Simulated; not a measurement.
## Geometry relaxation, with input and output: RhSi (part 1 of 3)

The run: geometry relaxation of RhSi (Pnma, 8 atoms in the cell). Method and program: DFT, PBE, plane waves, PAW, no spin polarisation.

The structure derives from a Materials Project entry.

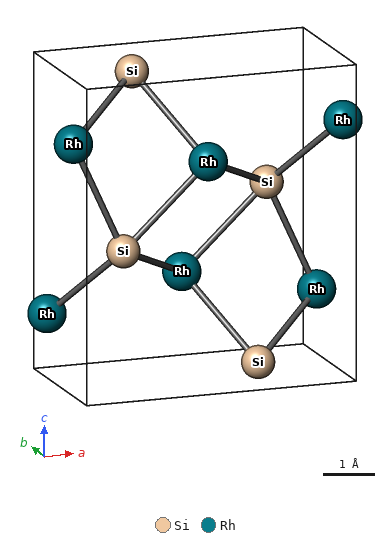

Figure 1. The input geometry (ball-and-stick view of the cell of the calculation, seen slightly off an axis).

**The input**
```yaml
crystal:
  lattice:
    - [5.6276046891, 0.0, 0.0]
    - [0.0, 3.0746086561, 0.0]
    - [0.0, 0.0, 6.4244454788]
  atoms:
    - { symbol: Si, position: [0.184967914, 0.25, 0.44416862] }
    - { symbol: Si, position: [0.815032086, 0.75, 0.55583138] }
    - { symbol: Si, position: [0.684967914, 0.25, 0.05583138] }
    - { symbol: Si, position: [0.315032086, 0.75, 0.94416862] }
    - { symbol: Rh, position: [-0.0002448394, 0.25, 0.7970468504] }
    - { symbol: Rh, position: [1.0002448394, 0.75, 0.2029531496] }
    - { symbol: Rh, position: [0.4997551606, 0.25, 0.7029531496] }
    - { symbol: Rh, position: [0.5002448394, 0.75, 0.2970468504] }
basis:
  ecutwfc: 240.0
kpoints:
  mp_grid: { grid: [6, 12, 6] }
hamiltonian:
  xc: pbe
scf:
  occupations: { method: fermi_dirac, width: 0.15 }
output:
  forces: true
  stress: true
  eigenvalues: true
relax:
  adjacent_minimum: "off"
  f_tol: 0.001
  max_steps: 60
  cell: { stress_tol: 0.01 }
```

Hardware: 1 thread of AMD EPYC (Zen 3), 189 GiB of memory available, shared host.

Launched with:
```bash
dft run input.yaml --threads 1 --pin off --max-ram 2560MiB --backend cpu --events-out ev --progress --plain --runs-dir out
```

**The program's output**
```
Warning: basis.ecutwfc = 240 eV is below the records' recommended 420 eV, and the density's cutoff is lower with it unless basis.ecutrho_ratio is high enough to keep the records' density cutoff: compare with a run at a higher cutoff
band count auto-derived: 52 (N_el = 84.0; filled up to band 42; 51 by the electrons, moments and atoms)
Engine: dft, x86_64-unknown-linux-gnu
Pseudopotentials: kind: paw
Pseudopotential: Si, paw, valence charge 4, recommended cutoff 420 eV (normal), Si.paw
Pseudopotential: Rh, paw, valence charge 17, recommended cutoff 420 eV (normal), Rh.paw
Functional definition: PBE
  parameter kappa = 0.804
  parameter beta = 0.06672455060314922
  exchange = pbe_x(kappa = kappa, mu = beta*pi^2/3)
  correlation = pbe_c(beta = beta)
Crystal: 8 atoms, lattice volume = 111.160 Å³
Basis set: ecut = 240 eV, 933 PW (Γ), exchange–correlation on 60×32×72 points (8 copies of the dense FFT grid, shifted against one another)
Bands: 52, of which v1, the nominal top of the filled ones, is band 42 counted from 1 (41 counted from 0)
Symmetry: 8 space group operations
Space group: Pnma (ITA 62), of the structure as read, at distance tolerance 4.8e-5 Å
k-points: 112 of 432
Non-local potential: Si, projectors of the file, l = 0: 2, l = 1: 2, l = 2: 2
Non-local potential: Rh, projectors of the file, l = 0: 3, l = 1: 2, l = 2: 2, l = 3: 1
PAW form: soft (Blöchl's): semilocal exchange-correlation on the pseudo side does not see the compensation charge
PAW one-centre angular grid: Si, 110 points (default); XC on 64 Gauss nodes
PAW one-centre angular grid: Rh, 590 points (default); XC on 64 Gauss nodes
Initial density: superposition of atomic densities (neutral atoms: chi_scale 0, normalization atom), corrected by the library's trained network
Initial wavefunctions: pseudopotential atomic-orbital guess
Functional: x = pbe(κ = 0.804, μ = 0.2195149727645171), c = pbe(β = 0.06672455060314922)
SCF iter   1: F=—  HF=-28152.212535 eV  |F-HF|=—  |Δ(HF+E_count)|=         —  Δρ=4.86e-2  dr2=1.27e0  ethr=1.77e-3  ⟨swp⟩=6.8  Hψ=22135  notcnv=0  defer=2
preconditioner: auto → Kerker (q_TF=auto, 2.604 Å⁻¹)  [metal: Δε(μ)=0.006 eV  Ē_g=7.562 eV  σ=0.150 eV  W_gap=0.01  n_scr=38 (ndim 8)  ℏωp=25.4 eV  f_vac=0.000  D(μ)=2.61/eV (n_scr^D=12)]
SCF iter   2: F=—  HF=-28151.896268 eV  |F-HF|=—  |Δ(HF+E_count)|=   3.16e-1  Δρ=2.13e-2  dr2=1.72e-1  ethr=1.52e-3  ⟨swp⟩=3.0  Hψ=11883  notcnv=0  defer=8
SCF iter   3: F=—  HF=-28151.852910 eV  |F-HF|=—  |Δ(HF+E_count)|=   4.34e-2  Δρ=4.31e-3  dr2=1.33e-2  ethr=2.05e-4  ⟨swp⟩=2.0  Hψ=10738  notcnv=0  defer=8
SCF iter   4: F=—  HF=-28151.852373 eV  |F-HF|=—  |Δ(HF+E_count)|=   5.38e-4  Δρ=4.67e-4  dr2=1.08e-4  ethr=1.59e-5  ⟨swp⟩=2.7  Hψ=10625  notcnv=0  defer=8
SCF iter   5: F=—  HF=-28151.852359 eV  |F-HF|=—  |Δ(HF+E_count)|=   1.40e-5  Δρ=8.45e-5  dr2=7.16e-6  ethr=1.28e-7  ⟨swp⟩=2.0  Hψ=10084  notcnv=0  defer=8
SCF iter   6: F=—  HF=-28151.852233 eV  |F-HF|=—  |Δ(HF+E_count)|=   1.26e-4  Δρ=1.75e-5  dr2=4.94e-7  ethr=8.52e-9  ⟨swp⟩=2.0  Hψ=8721  notcnv=0  defer=14
SCF iter   7: F=-28151.852233 eV  HF=-28151.852233 eV  |F-HF|=1.54e-9  |Δ(HF+E_count)|=   1.05e-7  Δρ=3.62e-6  dr2=1.05e-8  ethr=1.19e-10  ⟨swp⟩=5.9  Hψ=21569  notcnv=0
SCF 1 converged in 7 iterations: F = -28151.852233 eV  dr2 = 1.05e-8
  greatest PAW one-centre occupation: 1.014 electrons in one spin orbital (limit 2), on the Rh atom at site 7 (counted from 0), in its partial waves of l = 1
relax step   1: F+E_penalty+E_count = -28151.85223287 eV  Δ(F+E_penalty+E_count) = +0.000e0 eV  max|allowed force component| = 4.387e-2 eV/Å  Δτ_max = 0.0000 Å  P = +0.180 GPa  Ω = 111.160 Å³  (7 SCF iters, dr2 threshold 1.00e-7 eV, accepted)
Crystal: 8 atoms, lattice volume = 111.534 Å³
Initial density: handed on by an earlier stage of this run
Initial wavefunctions: those handed on with the density
iter 1 solved again at ethr=1.51e-6 eV; its pass at ethr=3.10e-3 eV (dr2=1.27e-3 eV) is discarded
SCF iter   1: F=—  HF=-28151.630753 eV  |F-HF|=—  |Δ(HF+E_count)|=         —  Δρ=2.00e-3  dr2=1.50e-3  ethr=1.51e-6  ⟨swp⟩=2.0  Hψ=27651  notcnv=0
preconditioner: auto → Kerker (q_TF=auto, 2.602 Å⁻¹)  [metal: Δε(μ)=0.026 eV  Ē_g=7.547 eV  σ=0.150 eV  W_gap=0.04  n_scr=38 (ndim 8)  ℏωp=25.4 eV  f_vac=0.000  D(μ)=2.67/eV (n_scr^D=12)]
SCF iter   2: F=—  HF=-28151.630661 eV  |F-HF|=—  |Δ(HF+E_count)|=   9.20e-5  Δρ=1.12e-3  dr2=5.51e-4  ethr=1.51e-6  ⟨swp⟩=1.0  Hψ=5824  notcnv=0
SCF iter   3: F=—  HF=-28151.630793 eV  |F-HF|=—  |Δ(HF+E_count)|=   1.32e-4  Δρ=1.17e-4  dr2=1.18e-5  ethr=6.56e-7  ⟨swp⟩=2.2  Hψ=8784  notcnv=0
iter 4 did not close the SCF: its close was put off for the readings that it lacked (scf_convergence_deferred on its scf_iter line)
SCF iter   4: F=-28151.630790 eV  HF=-28151.630790 eV  |F-HF|=9.27e-8  |Δ(HF+E_count)|=   2.70e-6  Δρ=3.12e-5  dr2=4.80e-7  ethr=1.40e-8  ⟨swp⟩=2.1  Hψ=8946  notcnv=0
iter 5 did not close the SCF: its close was put off for the readings that it lacked (scf_convergence_deferred on its scf_iter line)
SCF iter   5: F=-28151.630790 eV  HF=-28151.630790 eV  |F-HF|=7.21e-9  |Δ(HF+E_count)|=   2.63e-8  Δρ=5.37e-6  dr2=3.34e-8  ethr=5.71e-10  ⟨swp⟩=2.3  Hψ=10069  notcnv=0
SCF iter   6: F=-28151.630790 eV  HF=-28151.630790 eV  |F-HF|=7.46e-10  |Δ(HF+E_count)|=  7.64e-11  Δρ=2.18e-6  dr2=2.63e-9  ethr=3.98e-11  ⟨swp⟩=1.6  Hψ=15382  notcnv=0
SCF 2 converged in 6 iterations: F = -28151.630790 eV  dr2 = 2.63e-9
  greatest PAW one-centre occupation: 1.015 electrons in one spin orbital (limit 2), on the Rh atom at site 5 (counted from 0), in its partial waves of l = 1
relax step   2: F+E_penalty+E_count = -28151.63079016 eV  Δ(F+E_penalty+E_count) = +2.214e-1 eV  max|allowed force component| = 3.595e-2 eV/Å  Δτ_max = 0.0077 Å  P = -1.755 GPa  Ω = 111.534 Å³  energy of the carried Pulay correction = -1.960e-1 eV  (6 SCF iters, dr2 threshold 8.00e-7 eV, rejected (line search))
[... from here on the SCF iterations and repeated set-up lines of each step are left out, up to the last step ...]
SCF 3 converged in 9 iterations: F = -28151.835101 eV  dr2 = 4.12e-13
relax step   3: F+E_penalty+E_count = -28151.83510123 eV  Δ(F+E_penalty+E_count) = +1.713e-2 eV  max|allowed force component| = 2.522e-2 eV/Å  Δτ_max = 0.0017 Å  P = +0.027 GPa  Ω = 111.196 Å³  energy of the carried Pulay correction = -1.856e-2 eV  (9 SCF iters, accepted)
SCF 4 converged in 6 iterations: F = -28151.835044 eV  dr2 = 6.84e-11
relax step   4: F+E_penalty+E_count = -28151.83504418 eV  Δ(F+E_penalty+E_count) = +5.705e-5 eV  max|allowed force component| = 1.805e-2 eV/Å  Δτ_max = 0.0004 Å  P = +0.019 GPa  Ω = 111.196 Å³  energy of the carried Pulay correction = -1.868e-2 eV  (6 SCF iters, dr2 threshold 3.98e-8 eV, accepted)
SCF 5 converged in 6 iterations: F = -28151.837192 eV  dr2 = 3.05e-10
relax step   5: F+E_penalty+E_count = -28151.83719170 eV  Δ(F+E_penalty+E_count) = -2.148e-3 eV  max|allowed force component| = 6.819e-3 eV/Å  Δτ_max = 0.0013 Å  P = +0.019 GPa  Ω = 111.192 Å³  energy of the carried Pulay correction = -1.662e-2 eV  (6 SCF iters, dr2 threshold 2.04e-8 eV, accepted)
SCF 6 converged in 6 iterations: F = -28151.835902 eV  dr2 = 4.91e-11
relax step   6: F+E_penalty+E_count = -28151.83590170 eV  Δ(F+E_penalty+E_count) = +1.290e-3 eV  max|allowed force component| = 1.595e-3 eV/Å  Δτ_max = 0.0010 Å  P = +0.011 GPa  Ω = 111.194 Å³  energy of the carried Pulay correction = -1.794e-2 eV  (6 SCF iters, dr2 threshold 1.04e-8 eV, accepted)
SCF 7 converged in 6 iterations: F = -28151.835030 eV  dr2 = 4.93e-12
relax step   7: F+E_penalty+E_count = -28151.83503044 eV  Δ(F+E_penalty+E_count) = +8.713e-4 eV  max|allowed force component| = 5.457e-4 eV/Å  Δτ_max = 0.0001 Å  P = -0.001 GPa  Ω = 111.196 Å³  energy of the carried Pulay correction = -1.881e-2 eV  (6 SCF iters, dr2 threshold 1.28e-9 eV, accepted)
SCF 8 converged in 7 iterations: F = -28151.845973 eV  dr2 = 3.55e-13
relax step   8: F+E_penalty+E_count = -28151.84597288 eV  Δ(F+E_penalty+E_count) = -1.094e-2 eV  max|allowed force component| = 6.408e-3 eV/Å  Δτ_max = 0.0000 Å  P = +0.127 GPa  Ω = 111.196 Å³  stress off target by 9.26e-1 GPa  SCF on the basis re-selected at this cell (its energy is not comparable with the rows above)  (7 SCF iters)
SCF 9 converged in 6 iterations: F = -28151.830409 eV  dr2 = 2.82e-10
relax step   9: F+E_penalty+E_count = -28151.83040913 eV  Δ(F+E_penalty+E_count) = +1.556e-2 eV  max|allowed force component| = 9.041e-3 eV/Å  Δτ_max = 0.0011 Å  P = +0.009 GPa  Ω = 111.222 Å³  energy of the carried Pulay correction = -1.600e-2 eV  (6 SCF iters, dr2 threshold 8.00e-7 eV, accepted)
SCF 10 converged in 6 iterations: F = -28151.830056 eV  dr2 = 7.43e-11
relax step  10: F+E_penalty+E_count = -28151.83005600 eV  Δ(F+E_penalty+E_count) = +3.531e-4 eV  max|allowed force component| = 1.037e-3 eV/Å  Δτ_max = 0.0006 Å  P = +0.002 GPa  Ω = 111.224 Å³  energy of the carried Pulay correction = -1.646e-2 eV  (6 SCF iters, dr2 threshold 3.11e-7 eV, accepted)
SCF 11 converged in 6 iterations: F = -28151.830332 eV  dr2 = 8.26e-12
relax step  11: F+E_penalty+E_count = -28151.83033213 eV  Δ(F+E_penalty+E_count) = -2.761e-4 eV  max|allowed force component| = 6.577e-5 eV/Å  Δτ_max = 0.0002 Å  P = +0.001 GPa  Ω = 111.223 Å³  energy of the carried Pulay correction = -1.618e-2 eV  (6 SCF iters, dr2 threshold 6.72e-11 eV, accepted)
SCF 12 converged in 7 iterations: F = -28151.847194 eV  dr2 = 2.20e-13
relax step  12: F+E_penalty+E_count = -28151.84719420 eV  Δ(F+E_penalty+E_count) = -1.686e-2 eV  max|allowed force component| = 3.553e-3 eV/Å  Δτ_max = 0.0000 Å  P = +0.055 GPa  Ω = 111.223 Å³  stress off target by 5.68e-1 GPa  SCF on the basis re-selected at this cell (its energy is not comparable with the rows above)  (7 SCF iters)
SCF 13 converged in 6 iterations: F = -28151.837971 eV  dr2 = 4.12e-11
relax step  13: F+E_penalty+E_count = -28151.83797065 eV  Δ(F+E_penalty+E_count) = +9.224e-3 eV  max|allowed force component| = 1.480e-3 eV/Å  Δτ_max = 0.0002 Å  P = +0.009 GPa  Ω = 111.239 Å³  energy of the carried Pulay correction = -9.446e-3 eV  (6 SCF iters, dr2 threshold 8.00e-7 eV, accepted)
SCF 14 converged in 6 iterations: F = -28151.836489 eV  dr2 = 2.28e-11
relax step  14: F+E_penalty+E_count = -28151.83648939 eV  Δ(F+E_penalty+E_count) = +1.481e-3 eV  max|allowed force component| = 5.925e-4 eV/Å  Δτ_max = 0.0001 Å  P = +0.002 GPa  Ω = 111.242 Å³  energy of the carried Pulay correction = -1.093e-2 eV  (6 SCF iters, dr2 threshold 7.03e-10 eV, accepted)
SCF 15 converged in 7 iterations: F = -28151.854892 eV  dr2 = 1.42e-13
relax step  15: F+E_penalty+E_count = -28151.85489241 eV  Δ(F+E_penalty+E_count) = -1.840e-2 eV  max|allowed force component| = 4.072e-3 eV/Å  Δτ_max = 0.0000 Å  P = +0.012 GPa  Ω = 111.242 Å³  stress off target by 3.10e-1 GPa  SCF on the basis re-selected at this cell (its energy is not comparable with the rows above)  (7 SCF iters)
SCF 16 converged in 6 iterations: F = -28151.850033 eV  dr2 = 3.91e-11
relax step  16: F+E_penalty+E_count = -28151.85003349 eV  Δ(F+E_penalty+E_count) = +4.859e-3 eV  max|allowed force component| = 7.744e-4 eV/Å  Δτ_max = 0.0001 Å  P = -0.003 GPa  Ω = 111.251 Å³  energy of the carried Pulay correction = -4.940e-3 eV  (6 SCF iters, dr2 threshold 2.40e-7 eV, accepted)
SCF 17 converged in 7 iterations: F = -28151.851883 eV  dr2 = 1.23e-12
relax step  17: F+E_penalty+E_count = -28151.85188338 eV  Δ(F+E_penalty+E_count) = -1.850e-3 eV  max|allowed force component| = 1.412e-3 eV/Å  Δτ_max = 0.0000 Å  P = -0.003 GPa  Ω = 111.251 Å³  stress off target by 2.04e-1 GPa  SCF on the basis re-selected at this cell (its energy is not comparable with the rows above)  (7 SCF iters)
SCF 18 converged in 6 iterations: F = -28151.850619 eV  dr2 = 3.47e-11
relax step  18: F+E_penalty+E_count = -28151.85061910 eV  Δ(F+E_penalty+E_count) = +1.264e-3 eV  max|allowed force component| = 2.023e-4 eV/Å  Δτ_max = 0.0001 Å  P = -0.003 GPa  Ω = 111.252 Å³  energy of the carried Pulay correction = -1.301e-3 eV  (6 SCF iters, dr2 threshold 1.04e-7 eV, accepted)
SCF 19 converged in 7 iterations: F = -28151.843801 eV  dr2 = 8.82e-13
relax step  19: F+E_penalty+E_count = -28151.84380112 eV  Δ(F+E_penalty+E_count) = +6.818e-3 eV  max|allowed force component| = 1.597e-3 eV/Å  Δτ_max = 0.0000 Å  P = -0.003 GPa  Ω = 111.252 Å³  stress off target by 1.46e-1 GPa  SCF on the basis re-selected at this cell (its energy is not comparable with the rows above)  (7 SCF iters)
SCF 20 converged in 6 iterations: F = -28151.844066 eV  dr2 = 3.42e-11
relax step  20: F+E_penalty+E_count = -28151.84406576 eV  Δ(F+E_penalty+E_count) = -2.646e-4 eV  max|allowed force component| = 1.931e-4 eV/Å  Δτ_max = 0.0000 Å  P = +0.004 GPa  Ω = 111.251 Å³  energy of the carried Pulay correction = +2.472e-4 eV  (6 SCF iters, dr2 threshold 5.36e-8 eV, accepted)
SCF 21 converged in 8 iterations: F = -28151.848072 eV  dr2 = 5.82e-13
relax step  21: F+E_penalty+E_count = -28151.84807232 eV  Δ(F+E_penalty+E_count) = -4.007e-3 eV  max|allowed force component| = 1.121e-3 eV/Å  Δτ_max = 0.0000 Å  P = -0.002 GPa  Ω = 111.251 Å³  stress off target by 9.65e-2 GPa  SCF on the basis re-selected at this cell (its energy is not comparable with the rows above)  (8 SCF iters)
SCF 22 converged in 6 iterations: F = -28151.847402 eV  dr2 = 5.68e-12
relax step  22: F+E_penalty+E_count = -28151.84740220 eV  Δ(F+E_penalty+E_count) = +6.701e-4 eV  max|allowed force component| = 5.304e-4 eV/Å  Δτ_max = 0.0002 Å  P = -0.002 GPa  Ω = 111.252 Å³  energy of the carried Pulay correction = -6.776e-4 eV  (6 SCF iters, dr2 threshold 2.33e-8 eV, accepted)
SCF 23 converged in 7 iterations: F = -28151.842885 eV  dr2 = 2.29e-12
relax step  23: F+E_penalty+E_count = -28151.84288526 eV  Δ(F+E_penalty+E_count) = +4.517e-3 eV  max|allowed force component| = 9.338e-4 eV/Å  Δτ_max = 0.0000 Å  P = -0.001 GPa  Ω = 111.252 Å³  stress off target by 6.38e-2 GPa  SCF on the basis re-selected at this cell (its energy is not comparable with the rows above)  (7 SCF iters)
SCF 24 converged in 6 iterations: F = -28151.842578 eV  dr2 = 3.13e-11
relax step  24: F+E_penalty+E_count = -28151.84257758 eV  Δ(F+E_penalty+E_count) = +3.077e-4 eV  max|allowed force component| = 7.509e-4 eV/Å  Δτ_max = 0.0001 Å  P = -0.000 GPa  Ω = 111.253 Å³  energy of the carried Pulay correction = -3.106e-4 eV  (6 SCF iters, dr2 threshold 1.02e-8 eV, accepted)
SCF 25 converged in 7 iterations: F = -28151.842613 eV  dr2 = 3.79e-13
relax step  25: F+E_penalty+E_count = -28151.84261334 eV  Δ(F+E_penalty+E_count) = -3.576e-5 eV  max|allowed force component| = 8.326e-4 eV/Å  Δτ_max = 0.0000 Å  P = -0.000 GPa  Ω = 111.253 Å³  stress off target by 4.56e-2 GPa  SCF on the basis re-selected at this cell (its energy is not comparable with the rows above)  (7 SCF iters)
SCF 26 converged in 6 iterations: F = -28151.842560 eV  dr2 = 1.88e-11
relax step  26: F+E_penalty+E_count = -28151.84255963 eV  Δ(F+E_penalty+E_count) = +5.371e-5 eV  max|allowed force component| = 1.385e-4 eV/Å  Δτ_max = 0.0001 Å  P = +0.000 GPa  Ω = 111.253 Å³  energy of the carried Pulay correction = -5.547e-5 eV  (6 SCF iters, dr2 threshold 5.19e-9 eV, accepted)
SCF 27 converged in 7 iterations: F = -28151.842217 eV  dr2 = 6.70e-13
```

Cost: the PBE cell relaxation behind this (8 atoms in its input) took 24 min (wall time) on one thread of AMD EPYC (Zen 3). The machine was shared with other jobs. The program was a development build.
